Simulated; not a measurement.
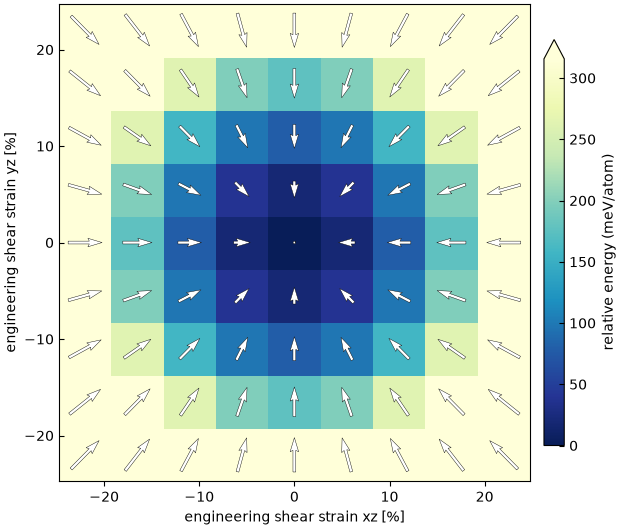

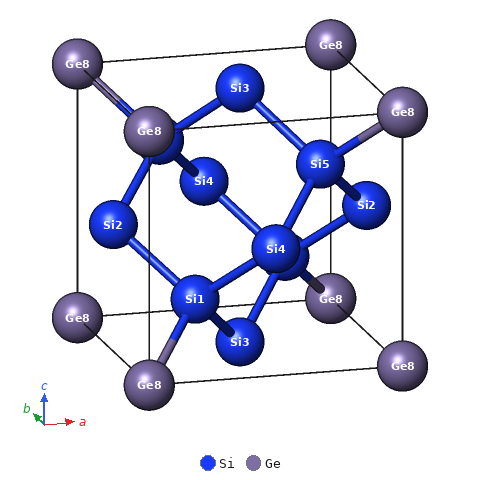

Energy landscape of Si₇Ge (P-43m, No. 215; 8 atoms in the cell). 
- The energy is mapped over two homogeneous strains (x, y and z along the cube axes).
- Coordinates scanned: (1) engineering shear strain xz; (2) engineering shear strain yz.
- Nothing is relaxed (fractional coordinates fixed).
- The scan uses a 9 × 9 grid; 15 points were computed and 66 follow by symmetry.
- Points are written as (first, second).
- Energies: meV/atom, counted from the lowest grid point.
- The band gap closes in part of the range.
- These are results of an electronic-structure code, DFT PBEsol, scalar-relativistic, plane waves, PAW, not measurements. Settings: cutoff 420 eV, k-mesh 6×6×6, gaussian smearing 0.03 eV, no spin polarisation.

In the figure: one coloured cell a grid point, arrows along the force (downhill), their lengths compressed, one colour for all values above the top of the scale. The second picture is the structure at the lowest point

Summarise what can be read from the map.

The lowest grid point is at (0.0 %, 0.0 %). No other kind of well shows on this grid. The highest grid point, (−22.0 %, −22.0 %), lies 678 meV/atom above the lowest. Round the minimum the contours are nearly round: the two directions are equally stiff and uncoupled.

The values on the grid:

| second ↓, first → | −22.0 | −16.5 | −11.0 | −5.5 | 0.0 | 5.5 | 11.0 | 16.5 | 22.0 |
| --- | --- | --- | --- | --- | --- | --- | --- | --- | --- |
| 22.0 | 678 | 520 | 407 | 339 | 317 | 339 | 407 | 520 | 678 |
| 16.5 | 520 | 369 | 261 | 198 | 177 | 198 | 261 | 369 | 520 |
| 11.0 | 407 | 261 | 159 | 98 | 78 | 98 | 159 | 261 | 407 |
| 5.5 | 339 | 198 | 98 | 39 | 19 | 39 | 98 | 198 | 339 |
| 0.0 | 317 | 177 | 78 | 19 | 0 | 19 | 78 | 177 | 317 |
| −5.5 | 339 | 198 | 98 | 39 | 19 | 39 | 98 | 198 | 339 |
| −11.0 | 407 | 261 | 159 | 98 | 78 | 98 | 159 | 261 | 407 |
| −16.5 | 520 | 369 | 261 | 198 | 177 | 198 | 261 | 369 | 520 |
| −22.0 | 678 | 520 | 407 | 339 | 317 | 339 | 407 | 520 | 678 |

The whole map (15 points run) took 10 min on 2 threads of Arm Neoverse N1, on a shared host.

PAW datasets: the set soft_1.
